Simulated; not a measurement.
**HfSiO4: single-point calculation**

- system: HfSiO4 (I4₁/amd, 12 atoms in the cell)
- method: DFT PBE, scalar-relativistic, plane waves, PAW, no spin polarisation

The structure derives from an entry of the Crystallography Open Database. It belongs to a series of runs on one base structure; here: band edges sought over the zone.

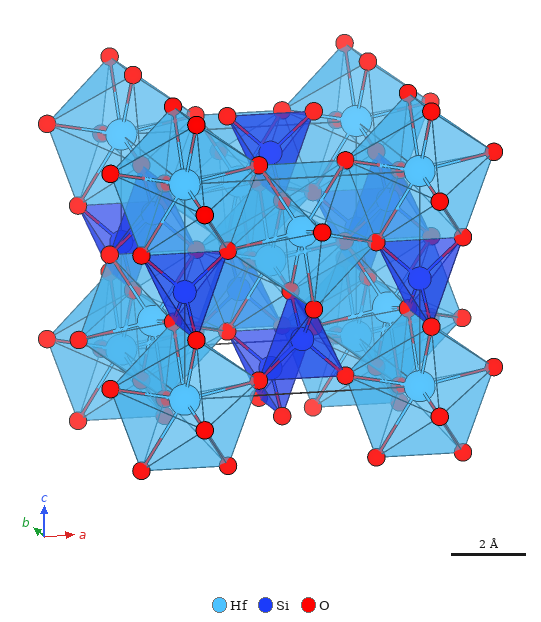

*The input geometry (polyhedral view of the cell 2 times as large as that of the calculation, set on its symmetry axes, seen slightly off an axis; polyhedra are completed across the faces of the cell). An atom can appear more than once, as a periodic image.*

The input
```yaml
crystal:
  lattice:
    - [-3.3227451934, 3.3227451934, 3.0072237545]
    - [3.3227451934, -3.3227451934, 3.0072237545]
    - [3.3227451934, 3.3227451934, -3.0072237545]
  atoms:
    - { symbol: Hf, position: [0.75, 0.25, 0.5] }
    - { symbol: Hf, position: [0.0, 0.0, 0.0] }
    - { symbol: Si, position: [0.25, 0.75, 0.5] }
    - { symbol: Si, position: [0.5, 0.5, 0.0] }
    - { symbol: O, position: [0.1347369474, 0.3189317713, 0.8158051761] }
    - { symbol: O, position: [0.0689317713, 0.7531265952, 0.6841948239] }
    - { symbol: O, position: [0.5031265952, 0.3189317713, 0.1841948239] }
    - { symbol: O, position: [0.0689317713, 0.3847369474, 0.3158051761] }
    - { symbol: O, position: [0.6152630526, 0.9310682287, 0.6841948239] }
    - { symbol: O, position: [0.6810682287, 0.8652630526, 0.1841948239] }
    - { symbol: O, position: [0.2468734048, 0.9310682287, 0.3158051761] }
    - { symbol: O, position: [0.6810682287, 0.4968734048, 0.8158051761] }
basis:
  ecutwfc: 420
  xc_grid: 2
kpoints:
  mp_grid: { grid: [6, 6, 6] }
  band_path: { path: [VBM, CBM], npoints: 2 }
hamiltonian:
  xc: pbe
scf:
  occupations: { method: gaussian, width: 0.01 }
output:
  forces: true
  stress: true
  eigenvalues: true
```

Command:
```bash
dft run input.yaml --threads 4 --pin off --max-ram 10240MiB --backend cpu --events-out ev --progress --plain --runs-dir out
```

Log
```
Engine: dft, x86_64-unknown-linux-gnu
Pseudopotentials: kind: paw
Pseudopotential: Hf, paw, valence charge 26, recommended cutoff 420 eV (normal), Hf.paw
Pseudopotential: Si, paw, valence charge 4, recommended cutoff 420 eV (normal), Si.paw
Pseudopotential: O, paw, valence charge 6, recommended cutoff 420 eV (normal), O.paw
Functional definition: PBE
  parameter kappa = 0.804
  parameter beta = 0.06672455060314922
  exchange = pbe_x(kappa = kappa, mu = beta*pi^2/3)
  correlation = pbe_c(beta = beta)
Crystal: 12 atoms, lattice volume = 132.807 Å³
Basis set: ecut = 420 eV, 2547 PW (Γ), exchange–correlation on 80×80×80 points (8 copies of the dense FFT grid, shifted against one another)
Bands: 66, of which v1, the nominal top of the filled ones, is band 54 counted from 1 (53 counted from 0)
Symmetry: 16 space group operations
Space group: I41/amd (ITA 141), of the structure as read, at distance tolerance 5.1e-5 Å
k-points: 30 of 216
Non-local potential: Hf, projectors of the file, l = 0: 3, l = 1: 2, l = 2: 2, l = 3: 3
Non-local potential: Si, projectors of the file, l = 0: 2, l = 1: 2, l = 2: 2
Non-local potential: O, projectors of the file, l = 0: 2, l = 1: 2, l = 2: 1
PAW form: soft (Blöchl's): semilocal exchange-correlation on the pseudo side does not see the compensation charge
PAW one-centre angular grid: Hf, 590 points (default); XC on 64 Gauss nodes
PAW one-centre angular grid: Si, 110 points (default); XC on 64 Gauss nodes
PAW one-centre angular grid: O, 110 points (default); XC on 64 Gauss nodes
Initial density: superposition of atomic densities (neutral atoms: chi_scale 0, normalization atom), corrected by the library's trained network
Initial wavefunctions: pseudopotential atomic-orbital guess
Functional: x = pbe(κ = 0.804, μ = 0.2195149727645171), c = pbe(β = 0.06672455060314922)
SCF iter   1: F=—  HF=-37271.744575 eV  |F-HF|=—  |Δ(HF+E_count)|=         —  Δρ=1.96e-3  dr2=3.22e-3  ethr=1.77e-3  ⟨swp⟩=6.1  Hψ=7721  notcnv=0  defer=23
preconditioner: auto → Resta (q_TF=auto, 2.636 Å⁻¹)  ε∞=4.5  [insulator: Δε(μ)=5.303 eV  Ē_g=17.481 eV  σ=0.010 eV  W_gap=1.00  n_scr=42 (ndim 8)  ℏωp=32.9 eV  f_vac=0.051  D(μ)=0.00/eV (n_scr^D=0)  ε∞_Penn≈4.5]
SCF iter   2: F=—  HF=-37271.746863 eV  |F-HF|=—  |Δ(HF+E_count)|=   2.29e-3  Δρ=1.09e-3  dr2=7.32e-4  ethr=2.98e-6  ⟨swp⟩=2.4  Hψ=4113  notcnv=0  defer=122
SCF iter   3: F=—  HF=-37271.747689 eV  |F-HF|=—  |Δ(HF+E_count)|=   8.26e-4  Δρ=2.82e-4  dr2=1.16e-4  ethr=6.78e-7  ⟨swp⟩=2.0  Hψ=3520  notcnv=0  defer=122
SCF iter   4: F=—  HF=-37271.747734 eV  |F-HF|=—  |Δ(HF+E_count)|=   4.56e-5  Δρ=1.12e-4  dr2=2.04e-5  ethr=1.07e-7  ⟨swp⟩=2.0  Hψ=3438  notcnv=0  defer=122
SCF iter   5: F=—  HF=-37271.747758 eV  |F-HF|=—  |Δ(HF+E_count)|=   2.42e-5  Δρ=5.41e-5  dr2=6.30e-6  ethr=1.89e-8  ⟨swp⟩=2.5  Hψ=3170  notcnv=0  defer=122
SCF iter   6: F=—  HF=-37271.747759 eV  |F-HF|=—  |Δ(HF+E_count)|=   4.11e-7  Δρ=2.46e-5  dr2=7.12e-7  ethr=5.83e-9  ⟨swp⟩=2.0  Hψ=3474  notcnv=0  defer=122
SCF iter   7: F=—  HF=-37271.747759 eV  |F-HF|=—  |Δ(HF+E_count)|=   2.60e-7  Δρ=1.09e-5  dr2=1.24e-7  ethr=6.59e-10  ⟨swp⟩=2.0  Hψ=3238  notcnv=0  defer=122
SCF iter   8: F=-37271.747759 eV  HF=-37271.747759 eV  |F-HF|=2.69e-9  |Δ(HF+E_count)|=   2.31e-8  Δρ=1.78e-6  dr2=3.86e-9  ethr=9.26e-11  ⟨swp⟩=9.9  Hψ=7529  notcnv=0
SCF 1 converged in 8 iterations: F = -37271.747759 eV  dr2 = 3.86e-9
  greatest PAW one-centre occupation: 0.999 electrons in one spin orbital (limit 2), on the Hf atom at site 1 (counted from 0), in its partial waves of l = 0
```

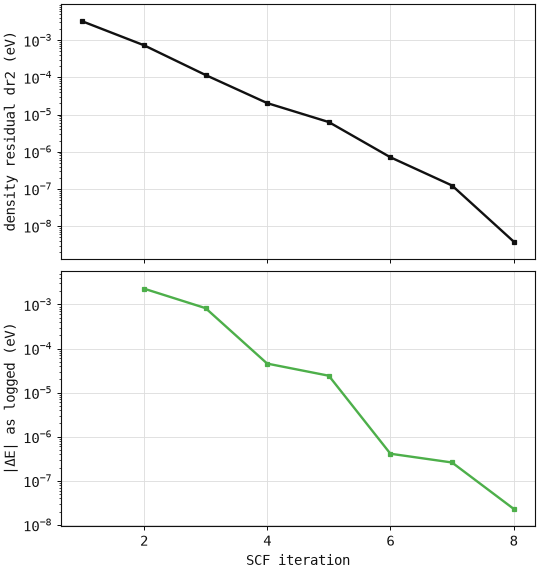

*Convergence of the self-consistent field: density residual dr2 and size of the energy change against the SCF iteration.*

The residual falls at every step.

```
NSCF: frozen V_eff on 30 k-points
NSCF: frozen V_eff on 30 k-points
NSCF: frozen V_eff on 30 k-points
NSCF: frozen V_eff on 30 k-points
NSCF: frozen V_eff on 22 k-points
NSCF: frozen V_eff on 7 k-points
NSCF: frozen V_eff on 23 k-points
NSCF: frozen V_eff on 12 k-points
NSCF: frozen V_eff on 20 k-points
NSCF: frozen V_eff on 1 k-points
NSCF: frozen V_eff on 13 k-points
NSCF: frozen V_eff on 3 k-points
SCF converged after 8 iterations
Free energy (F): -37271.747759 eV
Harris-Foulkes:  -37271.747759 eV  (|F-HF|=2.69e-9)
Internal energy: -37271.747759 eV  (E = F + TS)
E sigma→0 (E₀):  -37271.747759 eV
Fermi energy:    12.289182 eV
--- Per-component energies (eV) ---
  E_band       = -257.861615
  E_kinetic    = 2341.717426
  E_local      = -16120.276579  (includes V_loc(G=0)·N_el)
  E_nonlocal   = -2054.265212
  E_hartree    = 7198.828789
  E_xc         = -1303.161661
  E_vxc        = -1382.671329  (∫ρ·V_xc dr)
  E_paw        = -16146.189097  (= ΣΔE_a)
  E_vpaw       = 2559.958937  (= ΣTr[D̂ρ^β])
  E_aug_tail   = 0.019996  (compensation charges beyond the density's cutoff)
  E_ewald      = -11188.421421
  E_smearing   = -0.000000  (= −TS)
  E_closure    = -0.000000  (closes the sum)
  Σ components = -37271.747759   (vs F -37271.747759, Δ=0.00e0)
--- Forces (eV/Å), atoms counted from 1 ---
  atom   1  Hf     0.00000000    -0.00000000     0.00000000
  atom   2  Hf     0.00000000     0.00000000     0.00000000
  atom   3  Si     0.00000000    -0.00000000     0.00000000
  atom   4  Si     0.00000000     0.00000000     0.00000000
  atom   5  O     -0.00000000    -0.00011693    -0.00073392
  atom   6  O      0.00011693     0.00000000    -0.00073392
  atom   7  O      0.00000000     0.00011693    -0.00073392
  atom   8  O     -0.00011693    -0.00000000    -0.00073392
  atom   9  O     -0.00000000     0.00011693     0.00073392
  atom  10  O      0.00011693     0.00000000     0.00073392
  atom  11  O     -0.00000000    -0.00011693     0.00073392
  atom  12  O     -0.00011693    -0.00000000     0.00073392
  max |Σ_I F_I| component: 3.47e-18 eV/Å
--- Stress (GPa, compression-positive) ---
       -0.006561       0.000000       0.000000
        0.000000      -0.006561       0.000000
        0.000000      -0.000000      -0.022936
  P = ⅓ Tr σ = -0.0120 GPa (-0.120 kbar)
--- Band table (eV; the first three rows and the last of 30) ---
  k-point 0: bands = ["-50.8931", "-50.8859", "-19.6692", "-19.6692", "-19.6015", "-19.5919", "-19.5095", "-19.5095", "-9.3993", "-8.4057", "-7.6275", "-7.5154", "-7.0512", "-7.0512", "-7.0197", "-7.0197", "-0.7931", "-0.7900", "-0.7862", "-0.7862", "-0.7745", "-0.7745", "-0.7691", "-0.7690", "-0.7689", "-0.7639", "-0.7584", "-0.7584", "-0.7567", "-0.7567", "2.0321", "3.6027", "3.9436", "4.4316", "4.4316", "5.1721", "5.4097", "5.6972", "6.4249", "6.5845", "6.5845", "6.7813", "7.2151", "7.2151", "8.0899", "8.0899", "8.8453", "8.8453", "8.8898", "8.9413", "9.0504", "9.0504", "9.1088", "9.6260", "15.2878", "15.5916", "15.6012", "15.7275", "15.7275", "16.6200", "16.6737", "16.8616", "16.8616", "17.5373", "18.6637", "19.2453"]
  k-point 1: bands = ["-50.8926", "-50.8864", "-19.6744", "-19.6593", "-19.6065", "-19.5850", "-19.5211", "-19.5062", "-9.3076", "-8.4227", "-7.5921", "-7.4940", "-7.1033", "-7.1023", "-7.0835", "-7.0566", "-0.7953", "-0.7889", "-0.7888", "-0.7835", "-0.7788", "-0.7732", "-0.7713", "-0.7696", "-0.7694", "-0.7674", "-0.7654", "-0.7581", "-0.7571", "-0.7539", "2.2511", "3.7727", "4.1082", "4.3713", "4.4432", "5.3674", "5.5761", "5.8628", "5.9446", "6.1872", "6.8122", "7.0313", "7.0390", "7.0974", "8.0758", "8.1647", "8.6660", "8.7380", "8.8120", "8.8332", "8.8908", "8.9459", "9.1125", "9.5146", "15.1946", "15.3749", "15.6369", "15.7156", "16.0731", "16.6526", "16.6682", "16.8631", "17.0379", "17.9675", "18.9217", "19.2572"]
  k-point 2: bands = ["-50.8913", "-50.8877", "-19.6754", "-19.6359", "-19.6317", "-19.5530", "-19.5520", "-19.5078", "-9.0611", "-8.5156", "-7.4991", "-7.4381", "-7.2563", "-7.2202", "-7.1627", "-7.1508", "-0.7962", "-0.7940", "-0.7861", "-0.7859", "-0.7822", "-0.7799", "-0.7777", "-0.7718", "-0.7702", "-0.7693", "-0.7679", "-0.7568", "-0.7551", "-0.7547", "2.8275", "4.0129", "4.3602", "4.5541", "4.5805", "5.4188", "5.5344", "5.5997", "5.9971", "6.1468", "6.6029", "6.8076", "7.1296", "7.3774", "7.6402", "8.1524", "8.3487", "8.4106", "8.5338", "8.7693", "8.7992", "8.8765", "9.0554", "9.2544", "15.0405", "15.0679", "15.7220", "15.7894", "16.3757", "16.4281", "16.9263", "17.3212", "17.4334", "18.5110", "19.0396", "19.1477"]
  k-point 29: bands = ["-50.8895", "-50.8895", "-19.6811", "-19.6811", "-19.5977", "-19.5977", "-19.4992", "-19.4992", "-8.8485", "-8.8485", "-7.6635", "-7.6635", "-7.1230", "-7.1230", "-6.9626", "-6.9626", "-0.7898", "-0.7898", "-0.7867", "-0.7867", "-0.7761", "-0.7761", "-0.7755", "-0.7755", "-0.7699", "-0.7699", "-0.7656", "-0.7656", "-0.7500", "-0.7500", "2.8133", "2.8133", "4.4904", "4.4904", "4.9311", "4.9311", "6.0021", "6.0021", "6.6526", "6.6526", "6.6951", "6.6951", "7.7184", "7.7184", "7.9156", "7.9156", "8.2033", "8.2033", "8.3417", "8.3417", "8.5817", "8.5817", "8.7481", "8.7481", "15.7393", "15.7393", "16.0544", "16.0544", "16.2209", "16.2209", "16.8759", "16.8759", "17.7093", "17.7093", "19.0960", "19.0960"]
```

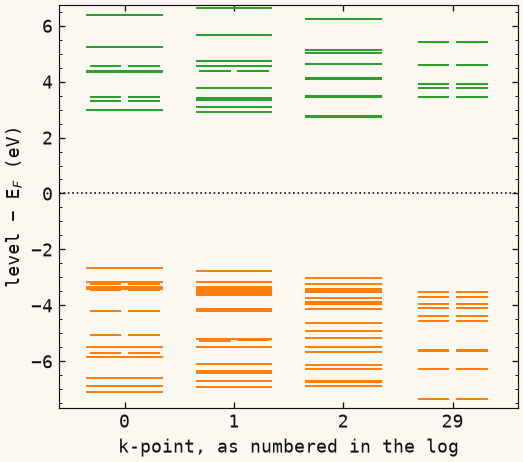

*Kohn–Sham levels near the Fermi level (dotted) at the few k-points that the log prints; levels within 0.02 eV of each other stand side by side.*

Among these points the highest filled and lowest empty levels are 5.41 eV apart; the gap on the full mesh, 5.33 eV, has an edge at a point that isn't printed.

Key numbers

- outcome: converged
- space group (tolerance 0.01 Å): I4₁/amd (141)
- electrons treated: 108
- free energy: −37271.7478 eV
- Fermi energy: 12.289 eV
- gap on the k-point mesh: 5.33 eV
- gap on the band path: 5.31 eV
- pressure: −0.01 GPa
- largest force (length of the vector): 0.001 eV/Å
- hardware: 4 threads of Intel Xeon (Sapphire Rapids), 32 GiB of memory available, shared host
- wall time: 14 s (CPU time 54 s)
- peak memory: 0.7 GiB

Notes

Spin–orbit coupling is left out, which matters for Hf.
